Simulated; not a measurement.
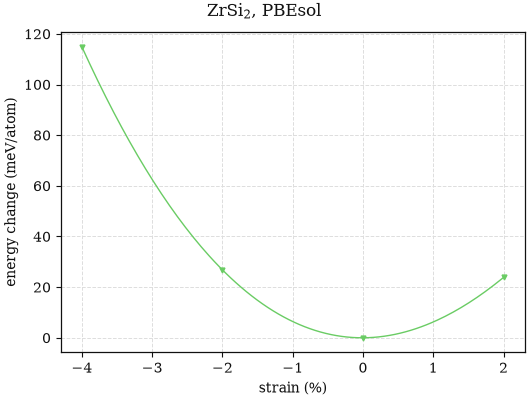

The figure shows the energy change against strain for ZrSi₂, space group Cmcm (No. 63).

Cell as given: a = 3.674 Å, b = 14.566 Å, c = 3.657 Å, α = 90.00°, β = 90.00°, γ = 90.00°; 12 atoms.

How it was computed, with an electronic-structure code: energy, stress and cell of a relaxed crystal along a series of strains, atoms and what the cell freedom names relaxed within the symmetry; plane waves with PAW datasets, Γ-centred k mesh; energies extrapolated to zero smearing. Level: PBEsol, no spin polarisation.

- wave cutoff: 420 eV
- k mesh: 10×4×10
- occupations: Gaussian
- smearing width: 0.1 eV
- strain kind: isotropic
- cell freedom: cell held, all vectors scaled

Give the values behind the plot as a table.

```json
{"strain (%)": "-4", "energy change (meV/atom)": "115"}
{"strain (%)": "-2", "energy change (meV/atom)": "27"}
{"strain (%)": "0", "energy change (meV/atom)": "0"}
{"strain (%)": "2", "energy change (meV/atom)": "24"}
```

Wall-clock times with 12 atoms in the input: PBEsol single point, 74 s on one thread of Arm Neoverse V2; PBEsol relaxation (3 runs), 4.2 to 6.1 min each on one thread of Arm Neoverse V1. The times give a sense of scale, and aren't a controlled comparison. The hosts were shared with other jobs. The program was a development build.
